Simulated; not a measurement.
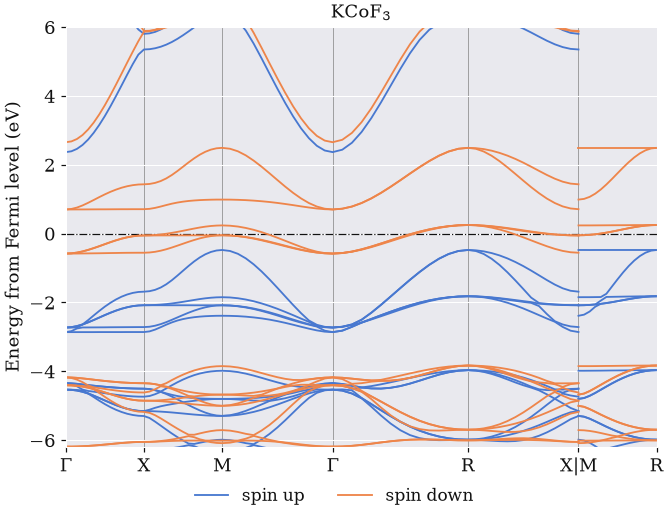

Band structure. Energies are counted from the Fermi level.

Structure: cubic perovskite-type KCoF₃, space group Pm-3m, 5 atoms in the cell; cubic a = 4.071 Å.

Computed with an electronic-structure code: PBEsol, built-in PAW, collinear spin, ferromagnetic start, no spin-orbit coupling, 7×7×7 k mesh, 420 eV cutoff, Fermi-Dirac smearing of 0.05 eV.

Metal or insulator? Look at both spins.

Answer. A half-metal: spin-down bands cross the Fermi level, while the spin-up bands leave a gap of 2.84 eV along the path around it. The cell's moment is 3.0 μB, a whole number as a half-metal requires.

Which levels at R lie nearest to the Fermi level?

Answer. At R the nearest levels lie 0.48 eV below and 0.25 eV above the Fermi level.

The run ends ferromagnetic, with 3.00 μB a cell. A cell with one magnetic atom can't hold antiferromagnetic order, which such compounds often take. Semilocal functionals often make such compounds metallic where correlation or magnetic order opens a gap, which also shifts bond lengths. The PAW data sets were made with another functional.

Timing: the PBEsol band structure behind this (5 atoms in its input) needed 10 s of wall time on 2 threads of AMD EPYC 7R13 (Zen 3), with a peak memory of 0.48 GiB. The host was shared with other jobs. The program was a development build.
